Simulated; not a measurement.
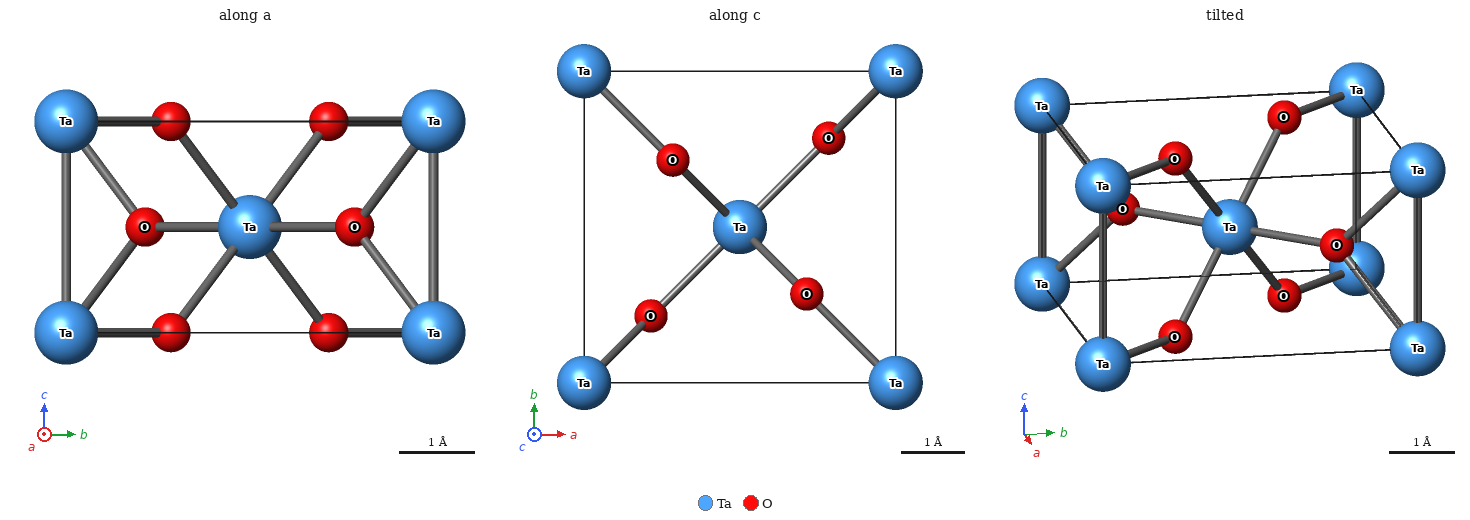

Figure: ball-and-stick view along the a axis, along the c axis and slightly off an axis. The frame is the conventional unit cell; atoms at its boundary are shown with their periodic copies.

The bonds drawn are O–Ta up to 2.52 Å, Ta–Ta up to 3.13 Å (cut-off distances).

### Which compound is drawn?

TaO2. The cell holds 2 Ta, 4 O, counting shared atoms by their share.

### Which Bravais lattice does it have?

Primitive tetragonal.

### Which space group does it belong to?

P4_2/mnm (No. 136), with Ta on 2a and O on 4g.

### What are the neighbours of O?

Each O has three Ta at about 2.0 to 2.1 Å.

### In how many dimensions do the bonds extend?

The bonds build a three-dimensional framework.

The structure comes from a structure listed in the Materials Project, with elements exchanged, so it need not be a known form of the compound. The geometry was optimised with DFT r2SCAN, scalar-relativistic, plane waves, PAW.

A run of the r2SCAN cell relaxation behind this (12 atoms in its input) took 47 s of wall time on 2 threads of AMD EPYC 9R45 (Zen 5), with a peak memory of 1.2 GiB. The host was shared, and the program was a development build.
